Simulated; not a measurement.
# Geometry relaxation, with input and output: LiVO2 (part 2 of 2)

Continued. System: LiVO2 (4 atoms in the cell). Method: DFT PBEsol, scalar-relativistic, plane waves, PAW, no spin polarisation; cutoff 420 eV, 18×18×18 k-mesh, Gaussian smearing of 0.1 eV. The structure derives from an entry of the Crystallography Open Database. It belongs to a series of runs on one base structure; here: volume × 0.91, shape and atoms relaxed.

Geometry of the input (Å; fractional positions):
```
1.3398  0.7736  4.7926
-1.3398  0.7736  4.7926
0.0000  -1.5471  4.7926
Li 0.0000  0.0000  0.0000
V  0.5000  0.5000  0.5000
O  0.2492  0.2492  0.2492
O  0.7508  0.7508  0.7508
```

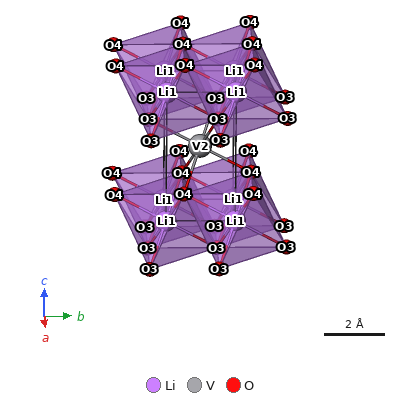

Fig. 1: The geometry at step 2 of the log (polyhedral view of the reduced cell, seen at an oblique angle; polyhedra are completed across the faces of the cell; atoms are numbered from 1 in the order of the input).

### Log, continued
```
SCF iter   1: F=—  HF=-4213.947309 eV  |F-HF|=—  |Δ(HF+E_count)|=         —  Δρ=1.25e-3  dr2=2.12e-4  ethr=7.57e-7  ⟨swp⟩=1.0  Hψ=44031  notcnv=0
preconditioner: auto → none  [metal: Δε(μ)=0.004 eV  Ē_g=10.587 eV  σ=0.100 eV  W_gap=0.02  n_scr=4 (ndim 8)  ℏωp=28.9 eV  f_vac=0.000  D(μ)=2.02/eV (n_scr^D=28)]
SCF iter   2: F=—  HF=-4213.947259 eV  |F-HF|=—  |Δ(HF+E_count)|=   4.96e-5  Δρ=3.83e-4  dr2=9.29e-6  ethr=7.56e-7  ⟨swp⟩=2.0  Hψ=15716  notcnv=0
SCF iter   3: F=—  HF=-4213.947261 eV  |F-HF|=—  |Δ(HF+E_count)|=   1.38e-6  Δρ=1.89e-4  dr2=1.74e-6  ethr=3.32e-8  ⟨swp⟩=2.1  Hψ=14967  notcnv=0
iter 4 did not close the SCF: its close was put off for the readings that it lacked (scf_convergence_deferred on its scf_iter line)
SCF iter   4: F=-4213.947262 eV  HF=-4213.947262 eV  |F-HF|=7.57e-8  |Δ(HF+E_count)|=   8.74e-7  Δρ=2.31e-5  dr2=9.99e-8  ethr=6.23e-9  ⟨swp⟩=2.0  Hψ=18586  notcnv=0
iter 5 did not close the SCF: its close was put off for the readings that it lacked (scf_convergence_deferred on its scf_iter line)
SCF iter   5: F=-4213.947262 eV  HF=-4213.947262 eV  |F-HF|=4.98e-9  |Δ(HF+E_count)|=   2.76e-8  Δρ=4.18e-6  dr2=6.70e-9  ethr=3.57e-10  ⟨swp⟩=2.0  Hψ=14553  notcnv=0
SCF iter   6: F=-4213.947262 eV  HF=-4213.947262 eV  |F-HF|=1.36e-10  |Δ(HF+E_count)|=  9.48e-10  Δρ=1.06e-6  dr2=2.30e-10  ethr=2.39e-11  ⟨swp⟩=1.1  Hψ=27451  notcnv=0
SCF 3 converged in 6 iterations: F = -4213.947262 eV  dr2 = 2.30e-10
relax step   3: F+E_penalty+E_count = -4213.94726156 eV  Δ(F+E_penalty+E_count) = -1.552e-3 eV  max|allowed force component| = 3.379e-3 eV/Å  Δτ_max = 0.0076 Å  P = +17.965 GPa  Ω = 29.804 Å³  energy of the carried Pulay correction = -2.798e-17 eV  fix = [volume]  reactions: volume +17.965 GPa  (6 SCF iters, dr2 threshold 4.00e-7 eV, accepted)
Initial wavefunctions: pseudopotential atomic-orbital guess (no wavefunctions were taken with the density)
iter 1 solved again at ethr=3.05e-8 eV; its pass at ethr=3.10e-3 eV (dr2=8.54e-6 eV) is discarded
SCF iter   1: F=—  HF=-4213.947245 eV  |F-HF|=—  |Δ(HF+E_count)|=         —  Δρ=9.86e-6  dr2=3.61e-9  ethr=3.05e-8  ⟨swp⟩=3.0  Hψ=70421  notcnv=0
preconditioner: auto → none  [metal: Δε(μ)=0.004 eV  Ē_g=10.585 eV  σ=0.100 eV  W_gap=0.02  n_scr=4 (ndim 8)  ℏωp=28.9 eV  f_vac=0.000  D(μ)=2.02/eV (n_scr^D=28)]
SCF iter   2: F=—  HF=-4213.947257 eV  |F-HF|=—  |Δ(HF+E_count)|=   1.22e-5  Δρ=4.93e-6  dr2=1.05e-9  ethr=1.29e-11  ⟨swp⟩=2.5  Hψ=19036  notcnv=0
SCF iter   3: F=—  HF=-4213.947257 eV  |F-HF|=—  |Δ(HF+E_count)|=   2.51e-9  Δρ=1.51e-6  dr2=2.10e-10  ethr=3.75e-12  ⟨swp⟩=2.0  Hψ=15655  notcnv=0
iter 4 did not close the SCF: its close was put off for the readings that it lacked (scf_convergence_deferred on its scf_iter line)
SCF iter   4: F=-4213.947257 eV  HF=-4213.947257 eV  |F-HF|=2.73e-12  |Δ(HF+E_count)|=  1.71e-10  Δρ=2.49e-7  dr2=9.89e-12  ethr=1.00e-12  ⟨swp⟩=2.0  Hψ=14515  notcnv=0
iter 5 did not close the SCF: its close was put off for the readings that it lacked (scf_convergence_deferred on its scf_iter line)
SCF iter   5: F=-4213.947257 eV  HF=-4213.947257 eV  |F-HF|=0.00e0  |Δ(HF+E_count)|=    0.00e0  Δρ=5.32e-8  dr2=3.37e-13  ethr=1.00e-12  ⟨swp⟩=1.0  Hψ=10440  notcnv=0
iter 6 did not close the SCF: its close was put off for the readings that it lacked (scf_convergence_deferred on its scf_iter line)
SCF iter   6: F=-4213.947257 eV  HF=-4213.947257 eV  |F-HF|=0.00e0  |Δ(HF+E_count)|=    0.00e0  Δρ=1.50e-8  dr2=2.72e-14  ethr=1.00e-12  ⟨swp⟩=1.0  Hψ=10440  notcnv=0
iter 7 did not close the SCF: its close was put off for the readings that it lacked (scf_convergence_deferred on its scf_iter line)
SCF iter   7: F=-4213.947257 eV  HF=-4213.947257 eV  |F-HF|=9.09e-13  |Δ(HF+E_count)|=  9.09e-13  Δρ=2.72e-9  dr2=8.24e-16  ethr=1.00e-12  ⟨swp⟩=1.0  Hψ=10440  notcnv=0
SCF iter   8: F=-4213.947257 eV  HF=-4213.947257 eV  |F-HF|=1.82e-12  |Δ(HF+E_count)|=  9.09e-13  Δρ=4.47e-10  dr2=3.43e-17  ethr=1.00e-12  ⟨swp⟩=1.0  Hψ=23200  notcnv=0
SCF 4 converged in 8 iterations: F = -4213.947257 eV  dr2 = 3.43e-17
relax step   4: F+E_penalty+E_count = -4213.94725725 eV  Δ(F+E_penalty+E_count) = +4.311e-6 eV  max|allowed force component| = 3.379e-3 eV/Å  Δτ_max = 0.0000 Å  P = +17.967 GPa  Ω = 29.804 Å³  fix = [volume]  reactions: volume +17.967 GPa  stress off target by 4.43e-2 GPa on what of the cell is left free  SCF on the basis re-selected at this cell (its energy is not comparable with the rows above)  (8 SCF iters)
basis re-selected at this cell: Δ(F+E_penalty+E_count) = +4.311e-6 eV, ΔP = +0.003 GPa vs the last step (what re-selecting the basis moved, of the pressure what is left beyond the Pulay correction that the steps carried, after the strain that the cell walked since its last selection, with what the two solves' SCF thresholds leave and, on support functions, any second-order correction that the steps lacked; it is no measure of the basis error at this ecutwfc). This SCF's stress stands 4.43e-2 GPa from its target on what of the cell is left free (relax.cell.stress_tol is 1.00e-1 GPa) and its largest allowed force component is 3.38e-3 eV/Å (relax.f_tol is 1.00e-2 eV/Å): within both
SCF converged after 8 iterations
Free energy (F): -4213.947257 eV
Harris-Foulkes:  -4213.947257 eV  (|F-HF|=1.82e-12)
Internal energy: -4213.937175 eV  (E = F + TS)
E sigma→0 (E₀):  -4213.942216 eV
Entropy (-TS):   -0.010082 eV (-2.521 meV/atom)
Fermi energy:    14.031436 eV
--- Per-component energies (eV) ---
  E_band       = -211.644788
  E_kinetic    = 718.553303
  E_local      = -1783.737094  (includes V_loc(G=0)·N_el)
  E_nonlocal   = 18.882843
  E_hartree    = 742.941379
  E_xc         = -289.608005
  E_vxc        = -370.814798  (∫ρ·V_xc dr)
  E_paw        = -1411.016664  (= ΣΔE_a)
  E_vpaw       = -280.417153  (= ΣTr[D̂ρ^β])
  E_aug_tail   = 0.005353  (compensation charges beyond the density's cutoff)
  E_ewald      = -2210.178544
  E_core_change = 0.220255  (= ΣΔE_core)
  E_smearing   = -0.010082  (= −TS)
  E_closure    = 0.000000  (closes the sum)
  Σ components = -4213.947257   (vs F -4213.947257, Δ=0.00e0)
--- Forces (eV/Å), atoms counted from 1 ---
  atom   1  Li    -0.00000000     0.00000000     0.00000000
  atom   2  V     -0.00000000     0.00000000    -0.00000000
  atom   3  O      0.00000000     0.00000000     0.00337870
  atom   4  O     -0.00000000    -0.00000000    -0.00337870
  max |Σ_I F_I| component: 2.67e-30 eV/Å
--- Stress (GPa, compression-positive) ---
       17.945285       0.000000       0.000000
        0.000000      17.945285       0.000000
        0.000000       0.000000      18.011799
  P = ⅓ Tr σ = 17.9675 GPa (179.675 kbar)
--- Band table (eV; the first three rows and the last of 580) ---
  k-point 0: bands = ["-50.9901", "-30.5185", "-25.0029", "-24.6304", "-24.6304", "-7.1385", "-5.6723", "5.4588", "8.5613", "8.5613", "10.2134", "10.9781", "10.9781", "13.8404", "13.8926", "13.8926", "16.8423", "16.8423"]
  k-point 1: bands = ["-50.9861", "-30.5162", "-24.9968", "-24.6564", "-24.6357", "-7.0926", "-5.6708", "5.5197", "8.4058", "8.5758", "10.2784", "10.7600", "10.8957", "13.8280", "13.9385", "13.9759", "16.7790", "16.8472"]
  k-point 2: bands = ["-50.9744", "-30.5098", "-24.9791", "-24.7309", "-24.6510", "-6.9596", "-5.6661", "5.6947", "8.0597", "8.6098", "10.1767", "10.3500", "10.6920", "13.7191", "14.1200", "14.1892", "16.6797", "16.8650"]
  k-point 579: bands = ["-50.9901", "-30.5204", "-24.9998", "-24.6304", "-24.6304", "-6.9107", "-5.9887", "6.7238", "8.3015", "8.6238", "8.6238", "10.8644", "10.8644", "13.9229", "13.9229", "14.2525", "16.8388", "16.8388"]
--- Relaxed structure (3 steps of the walk, 3 accepted, 1 SCFs on fresh bases) ---
  F+E_penalty+E_count = -4213.94725725 eV   max|allowed force component| = 3.379e-3 eV/Å   (the final SCF, on the basis selected at the relaxed cell)
  cell:  # Å, volume = 29.8039 Å³
    - [1.3405343351061687, 0.7739578592481321, 4.787697713767009]
    - [-1.3405343351061687, 0.7739578592481321, 4.787697713767009]
    - [2.100316822977933e-33, -1.5479157184463155, 4.787697713775084]
  atoms:
    - { symbol: Li, position: [-3.016326519677114e-20, -3.0163265196771134e-20, -3.0163265197745943e-20] }
    - { symbol: V, position: [0.49999999999999994, 0.49999999999999994, 0.5000000000000001] }
    - { symbol: O, position: [0.25037130143900865, 0.25037130143900865, 0.2503713014390087] }
    - { symbol: O, position: [0.7496286985609915, 0.7496286985609915, 0.7496286985609916] }
```

### Trajectory as extended XYZ (Å, eV, eV/Å), 4 frames, from step=1 to step=4
```
4
Lattice="1.3398 0.7736 4.7926 -1.3398 0.7736 4.7926 0.0000 -1.5471 4.7926" Properties=species:S:1:pos:R:3:forces:R:3 step=1 energy=-4213.93991 pressure_GPa=20.39
Li    0.0000    0.0000    0.0000    0.0000   0.0000   0.0000
V     0.0000    0.0000    7.1889    0.0000   0.0000   0.0000
O     0.0000    0.0000    3.5829    0.0000   0.0000   0.4380
O     0.0000    0.0000   10.7948    0.0000   0.0000  -0.4380
4
Lattice="1.3406 0.7740 4.7873 -1.3406 0.7740 4.7873 0.0000 -1.5480 4.7873" Properties=species:S:1:pos:R:3:forces:R:3 step=2 energy=-4213.94571 pressure_GPa=19.05
Li    0.0000    0.0000    0.0000    0.0000   0.0000   0.0000
V     0.0000    0.0000    7.1809    0.0000   0.0000   0.0000
O     0.0000    0.0000    3.5882    0.0000   0.0000   0.2007
O     0.0000    0.0000   10.7736    0.0000   0.0000  -0.2007
4
Lattice="1.3405 0.7740 4.7877 -1.3405 0.7740 4.7877 0.0000 -1.5479 4.7877" Properties=species:S:1:pos:R:3:forces:R:3 step=3 energy=-4213.94726 pressure_GPa=17.96
Li    0.0000    0.0000    0.0000    0.0000   0.0000   0.0000
V     0.0000    0.0000    7.1815    0.0000   0.0000   0.0000
O     0.0000    0.0000    3.5961    0.0000   0.0000   0.0034
O     0.0000    0.0000   10.7670    0.0000   0.0000  -0.0034
4
Lattice="1.3405 0.7740 4.7877 -1.3405 0.7740 4.7877 0.0000 -1.5479 4.7877" Properties=species:S:1:pos:R:3:forces:R:3 step=4 energy=-4213.94726 pressure_GPa=17.97
Li    0.0000    0.0000    0.0000    0.0000   0.0000   0.0000
V     0.0000    0.0000    7.1815    0.0000   0.0000   0.0000
O     0.0000    0.0000    3.5961    0.0000   0.0000   0.0034
O     0.0000    0.0000   10.7670    0.0000   0.0000  -0.0034
```

### Key numbers

| quantity | value |
| --- | --- |
| outcome | converged |
| space group (tolerance 0.01 Å) | R-3m (166) |
| electrons treated | 28 |
| free energy | −4213.9473 eV |
| Fermi energy | 14.031 eV |
| gap on the k-point mesh | none (metallic) |
| pressure | 17.97 GPa |
| final volume | 29.80 Å³ |
| largest force (length of the vector) at the end | 0.003 eV/Å |
| final cell | a = 5.032 Å, b = 5.032 Å, c = 5.032 Å, α = 30.90°, β = 30.90°, γ = 30.90° |
| hardware | 1 thread of Intel Xeon @ 2.50GHz (Skylake/Cascade Lake), 189 GiB of memory available, shared host |
| wall time | 2.8 min |
| peak memory | 0.65 GiB |

### Remarks

The run has no spin polarisation, so a magnetic state may lie lower. The cell is under a pressure of 18.0 GPa at this level, so it is not at its volume of zero pressure.
